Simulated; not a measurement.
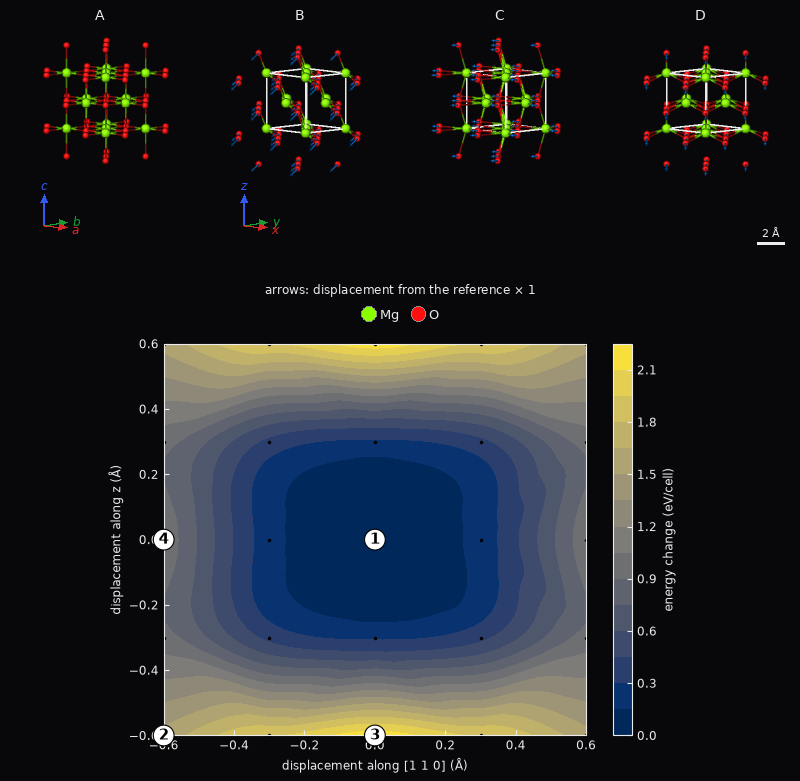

A scan of solid MgO (Fm-3m): the O atom (one in each cell of 2 atoms) is moved over the plane of the Cartesian directions [1 1 0] and z, all else fixed. The map is interpolated between the computed points (dots). The frames are shuffled; each belongs to one numbered point. The picture is a ball-and-stick view of the conventional cell (4 times the calculation's cell), seen nearly along the normal of the scanned plane. Blue arrows: displacements from the reference. Lengths and directions refer to the drawn axes.

Method: DFT r2SCAN, scalar-relativistic, plane waves, PAW. (plane-wave cutoff 500 eV; k-point mesh 10 × 10 × 10; occupations gaussian; smearing width 0.05 eV; no spin polarisation). Energies (free energies at the smearing named) are counted from the cell as listed in its source, which wasn't relaxed.

Q: Which frame belongs to which numbered point?

A: Point 1 is frame A, at (0.00, 0.00) and 0.00 eV/cell; 2 is frame B, at (−0.60, −0.60) and 1.55 eV/cell; 3 is frame D, at (0.00, −0.60) and 2.18 eV/cell; 4 is frame C, at (−0.60, 0.00) and 1.00 eV/cell. In pairs of (displacement along [1 1 0] (Å); displacement along z (Å)): the lowest computed point lies at (0.00, 0.00) (0.00 eV/cell), the highest at (0.00, −0.60), (0.00, 0.60) (2.18 eV/cell).  Over the ranges scanned the energy rises more along the second axis, the displacement along z.

Timing: 9 of the runs behind this (r2SCAN single point; inputs of 2 atoms) took 3.8 to 14 s of wall time each (median 8.2 s), on one thread of Intel Xeon at 2.5 GHz (Skylake/Cascade Lake) or Intel Xeon at 2.7 GHz. Launch command: `dft run input.yaml --threads 1 --pin off --max-ram 2560MiB --backend cpu --events-out ev --progress --plain --runs-dir out`. The hosts were shared with other jobs. The program was a development build.
